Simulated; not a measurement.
# TaSi15C16 (cell with a defect): what the fields show

Input

```
crystal:
  lattice:
    - [-4.3797259396, -4.3797259396, 4.3797259396]
    - [4.3797259396, -4.3797259396, -4.3797259396]
    - [4.3797259396, 4.3797259396, 4.3797259396]
  atoms:
    - { symbol: Ta, position: [0.25, 0.75, 0.25], spin: 0.2 }
    - { symbol: Si, position: [0.0, 0.75, 0.5] }
    - { symbol: Si, position: [0.5, 0.5, 0.25] }
    - { symbol: Si, position: [0.25, 0.5, 0.5] }
    - { symbol: Si, position: [0.0, 0.5, 0.75] }
    - { symbol: Si, position: [0.75, 0.75, 0.75] }
    - { symbol: Si, position: [0.5, 0.75, 0.0] }
    - { symbol: Si, position: [0.0, 0.0, 0.25] }
    - { symbol: Si, position: [0.75, 0.25, 0.25] }
    - { symbol: Si, position: [0.5, 0.25, 0.5] }
    - { symbol: Si, position: [0.25, 0.25, 0.75] }
    - { symbol: Si, position: [0.0, 0.25, 0.0] }
    - { symbol: Si, position: [0.75, 0.5, 0.0] }
    - { symbol: Si, position: [0.75, 0.0, 0.5] }
    - { symbol: Si, position: [0.5, 0.0, 0.75] }
    - { symbol: Si, position: [0.25, 0.0, 0.0] }
    - { symbol: C, position: [0.25, 0.5, 0.25], spin: 0.2 }
    - { symbol: C, position: [0.0, 0.5, 0.5] }
    - { symbol: C, position: [0.5, 0.25, 0.25] }
    - { symbol: C, position: [0.25, 0.25, 0.5] }
    - { symbol: C, position: [0.0, 0.25, 0.75] }
    - { symbol: C, position: [0.75, 0.5, 0.75] }
    - { symbol: C, position: [0.5, 0.5, 0.0] }
    - { symbol: C, position: [1.0, 0.75, 0.25], spin: 0.2 }
    - { symbol: C, position: [0.75, 0.0, 0.25] }
    - { symbol: C, position: [0.5, 0.0, 0.5], spin: 0.2 }
    - { symbol: C, position: [0.25, 0.0, 0.75] }
    - { symbol: C, position: [0.0, 0.0, 0.0] }
    - { symbol: C, position: [0.75, 0.25, 0.0] }
    - { symbol: C, position: [0.75, 0.75, 0.5] }
    - { symbol: C, position: [0.5, 0.75, 0.75] }
    - { symbol: C, position: [0.25, 0.75, 0.0], spin: 0.2 }
  host:
    lattice:
      - [0.0, 2.1898629698, 2.1898629698]
      - [2.1898629698, 0.0, 2.1898629698]
      - [2.1898629698, 2.1898629698, 0.0]
    atoms:
      - { symbol: Si, position: [0.25, 0.25, 0.25] }
      - { symbol: C, position: [0.0, 0.0, 0.0] }
basis:
  ecutwfc: 420
  xc_grid: 2
kpoints:
  mp_grid: { grid: [2, 2, 2], shift: [0.5, 0.5, 0.5] }
hamiltonian:
  xc: pbe
scf:
  occupations: { method: gaussian, width: 0.02 }
  lower_state_search: "off"
output:
  forces: true
  stress: false
  eigenvalues: true
  populations: true
  charged_corrections:
    defect_position: [0.25, 0.75, 0.25]
    epsilon: [[10.3875, 0.0, 0.0], [0.0, 10.3875, 0.0], [0.0, 0.0, 10.3875]]
  write_density: true
  write_potential: true
  elf: true
  volumetric_format: npy
magnetization:
  spin_polarized: true
relax:
  adjacent_minimum: "off"
  f_tol: 0.03
  max_steps: 40
```

Run with:

```sh
dft run input.yaml --threads 8 --pin off --max-ram 16384MiB --backend cpu --events-out ev --progress --plain --runs-dir out
```

The fields are those of the relaxed geometry.

Spin-polarised.

These are results of an electronic-structure code, DFT PBE, scalar-relativistic, plane waves, PAW, not measurements.

In a PAW calculation such maps are meaningful between the atoms, not at the nuclei.

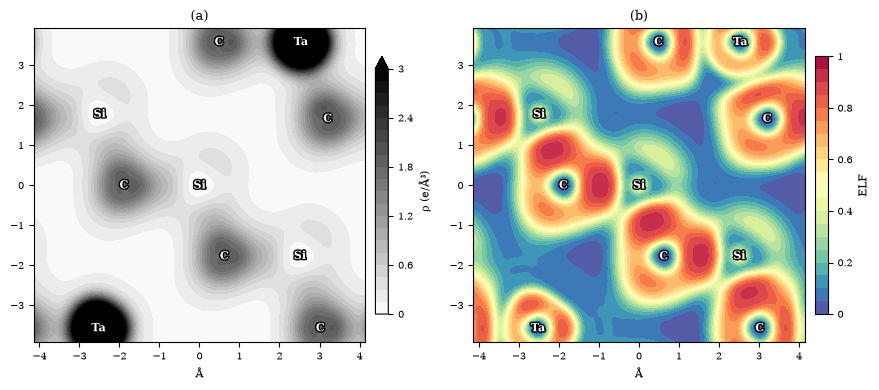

Figure 1. (a) valence pseudo-density; (b) electron localisation function on the (001) plane of the calculation cell.

Q: What does the map show?

A:
- The plane passes through Ta, Si and C nuclei.
- Si–C (1.89 Å): the density is about 0.88 e/Å³ at the midpoint; the ELF peaks at about 0.95 between the atoms.
- Ta–C (2.04 Å): the density is about 0.98 e/Å³ at the midpoint; the ELF peaks at about 0.85 in the valence shell of C, 0.7 Å from its nucleus, and is about 0.45 at the midpoint.
- Between the atoms the lowest density in this plane is 0.05 e/Å³.
- The features right at Ta lie inside the PAW spheres, where the map follows smoothed inner orbitals and isn't to be read closely.

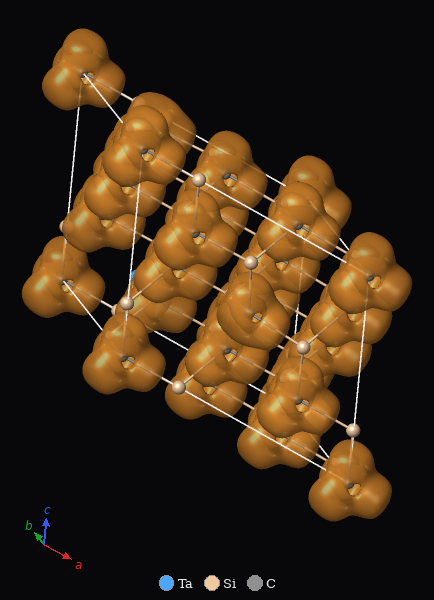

Figure 2. Isosurface of the electron localisation function at 0.7 (orange), seen slightly off an axis. Core shells and regions of very low density are left out. Sticks mark near contacts.

Q: Where are the electrons localised?

A: The surface consists of 16 regions on C in which the atom's valence shell and bonds are merged, counted in one cell of 32 atoms. Regions shared between cells count once. Profiles from the grid: Si–C (1.88 Å): the ELF peaks at about 0.90 between the atoms.

Q: Does the calculation give a band gap?

A: It has no gap at the Fermi level at this level of theory.

Time and hardware: the PBE relaxation behind this (32 atoms in its input) needed 23 s on 8 threads of Arm Neoverse V2, with a peak memory of 1 GiB. The machine was shared, and the program was a development build.
